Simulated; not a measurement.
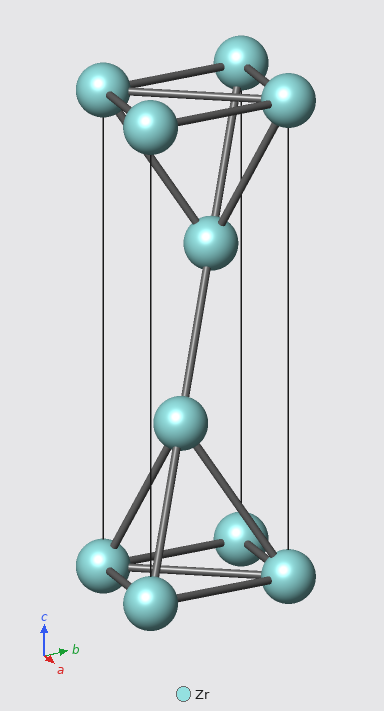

This ball-and-stick model is shown slightly off an axis. Thin lines show the conventional unit cell, with boundary atoms drawn in all their periodic places.

### How many atoms does the box hold, once sharing is allowed for?

3 (zirconium), counting shared atoms by their share.

### To which lattice type does it belong?

Rhombohedral (trigonal R) lattice; the crystal system is trigonal.

### Which of the 230 space groups is it?

R-3m (No. 166), with Zr on 3a.

### What extended units do the bonds make?

The bonds build a three-dimensional framework.

The cell started as a structure as deposited in the Crystallography Open Database. The cell was then strained or its atoms displaced on purpose. The program was used for an electronic-structure calculation on it.

At this level of theory the cell isn't at rest (compressed, at 8 GPa), so its distances can differ from those at equilibrium, the more so the softer the solid.

The PBE single point behind this took 6.9 s on one thread (processor not recorded). The program was a development build.
